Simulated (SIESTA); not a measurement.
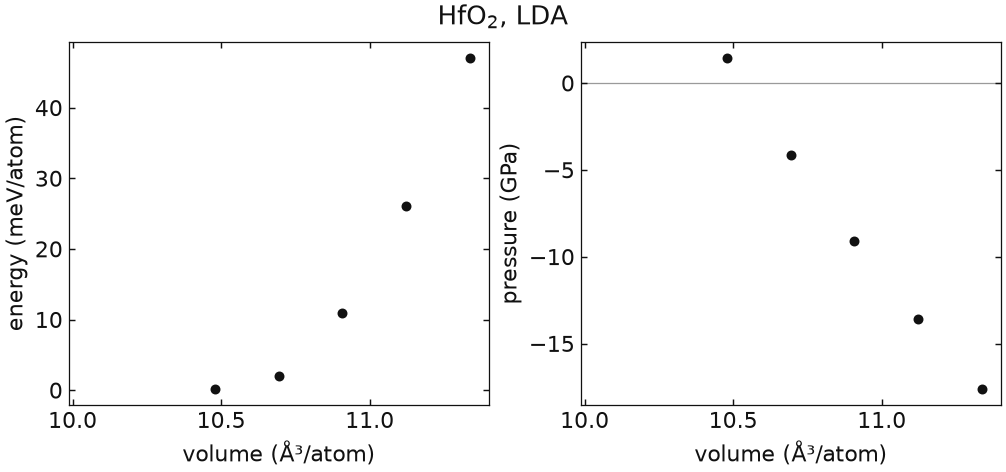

The figure shows the energy and pressure against volume for HfO₂, space group P2_12_12 (No. 18).

The given structure:
```yaml
crystal:
  lattice:
    - [5.08032, 0.00000, 0.00000]
    - [0.00000, 5.16487, 0.00000]
    - [0.00000, 0.00000, 4.89088]
  atoms:
    - { symbol: Hf, position: [0.22259, 0.78180, 0.27207] }
    - { symbol: Hf, position: [0.72259, 0.71820, 0.72793] }
    - { symbol: Hf, position: [0.77741, 0.21820, 0.27207] }
    - { symbol: Hf, position: [0.27741, 0.28180, 0.72793] }
    - { symbol: O, position: [0.18682, 0.16365, 0.10453] }
    - { symbol: O, position: [0.68682, 0.33635, 0.89547] }
    - { symbol: O, position: [0.81318, 0.83635, 0.10453] }
    - { symbol: O, position: [0.31318, 0.66365, 0.89547] }
    - { symbol: O, position: [0.00000, 0.50000, 0.48905] }
    - { symbol: O, position: [0.50000, 0.00000, 0.51095] }
    - { symbol: O, position: [0.00000, 0.00000, 0.57562] }
    - { symbol: O, position: [0.50000, 0.50000, 0.42438] }
```

Calculation (SIESTA 5.4.2): DFT in numerical atomic orbitals with pseudopotentials, no spin polarisation; energies at scaled volumes of the given cell, shape and fractions fixed, counted from the fit's minimum, third-order Birch-Murnaghan fit. Level: LDA.

- k mesh: 4×4×4
- occupations: Fermi–Dirac
- smearing width: 0.05 eV
- potentials: PseudoDojo 0.4 standard, converted to PSML, two zetas on semicore shells
- program settings: basis DZP, mesh cutoff 800 Ry

The points at volume 10.05 Å³/atom and 10.27 Å³/atom are left out of the plot. What values does the calculation give there?

| volume (Å³/atom) | energy (meV/atom) | pressure (GPa) |
| --- | --- | --- |
| 10.05 | 20.85 | 14.50 |
| 10.27 | 6.19 | 7.61 |

Keep in mind: mulliken charges of long orbitals; short basis over semicore shells; the atomic fractions, and in a volume scan the shape, are frozen while scaling, which makes layered, chain and framework solids too stiff.

Wall times with 12 atoms in the input, where recorded: LDA single point (6 runs), 4.3 to 4.8 min each; LDA equation of state, 32 min. They ran on one thread of Arm Neoverse V1. The times give a sense of scale, and aren't a controlled comparison. The hosts were shared with other jobs, which can slow a run.
